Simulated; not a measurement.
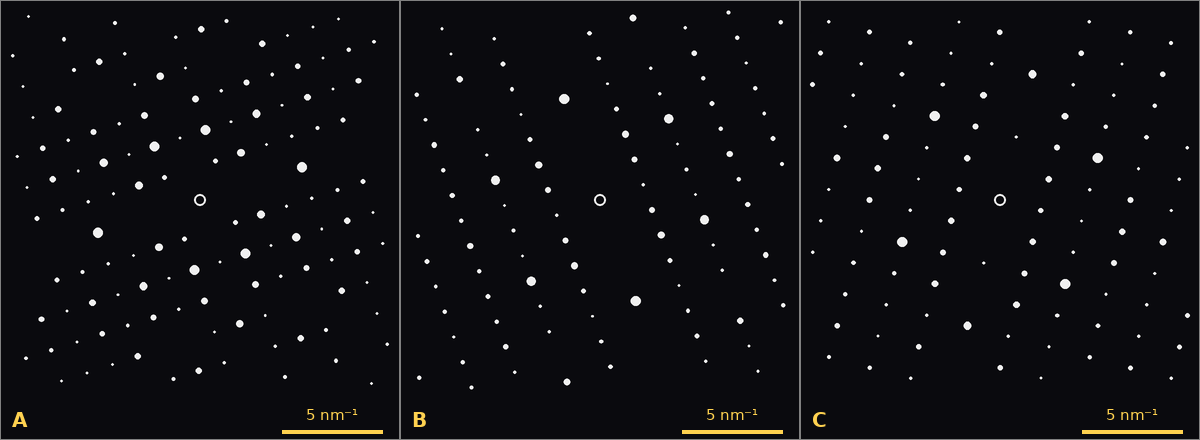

Computed electron diffraction patterns, 120 kV, single scattering only, B = 0.5 Å².

All three come from Ge, space group P4_32_12 (No. 96), a = 6.160 Å, c = 7.470 Å. Structure: the geometry relaxed with the program, DFT, BLYP, plane waves (420 eV) with PAW, scalar-relativistic.

| atom | site | symmetry | x | y | z |
| --- | --- | --- | --- | --- | --- |
| Ge | 4a | ..2 | 0.0848 | 0.0848 | 0.0000 |
| Ge | 8b | 1 | 0.1686 | 0.3732 | 0.2436 |

Q: Assign the zone axes [100], [101], [110] to A, B and C.

A: A is [100]: rectangular net of 0 0 -1 (itself extinct) at d = 7.47 Å and 0 1 0 (itself extinct) at d = 6.16 Å, at 90.0°. B is [110]: rectangular net of 0 0 1 (itself extinct) at d = 7.47 Å and 1 -1 0 (weak) at d = 4.36 Å, at 90.0°. C is [101]: rectangular net of 0 1 0 (itself extinct) at d = 6.16 Å and 1 0 -1 at d = 4.75 Å, at 90.0°.

Cost: the BLYP relaxation behind this (12 atoms in its input) took 29 s of wall time on 4 threads of Arm Neoverse V1, with a peak memory of 0.83 GiB. The host was shared, and the program was a development build.
